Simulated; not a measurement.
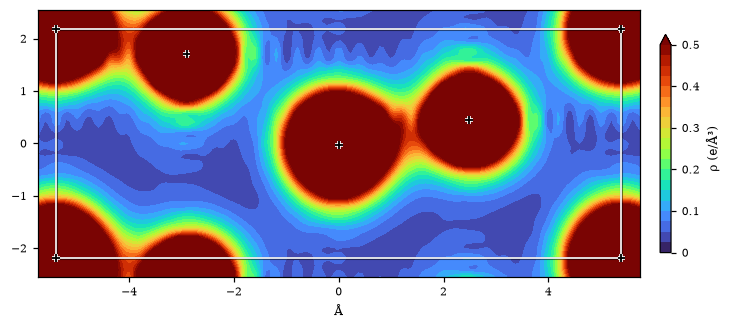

The valence charge density (pseudo) on a plane through atoms (crosses mark nuclei in the plane).

These are results of an electronic-structure code, Kohn-Sham DFT of a periodic cell, LDA, built-in PAW, not measurements.

Candidates:
A. SnS, a = 11.20 Å, b = 3.99 Å, c = 4.33 Å, α = 90.00°, β = 90.00°, γ = 90.00°. Space group Pnma; computed pressure about −2 GPa in this cell.
B. GeSe, a = 10.79 Å, b = 3.82 Å, c = 4.38 Å, α = 90.00°, β = 90.00°, γ = 90.00°. Space group Pnma.

**Which candidate gave the map?**

Candidate B: GeSe on the (010) plane of the conventional cell, which holds Se and Ge. Ge–Se (2.54 Å): the density is about 0.47 e/Å³ at the midpoint.

Timing: of two timed runs behind this (LDA band structure), the shorter took 26 s of wall time and the longer 28 s, on 4 threads of Intel Xeon at 2.7 GHz. Shared hosts; development build.
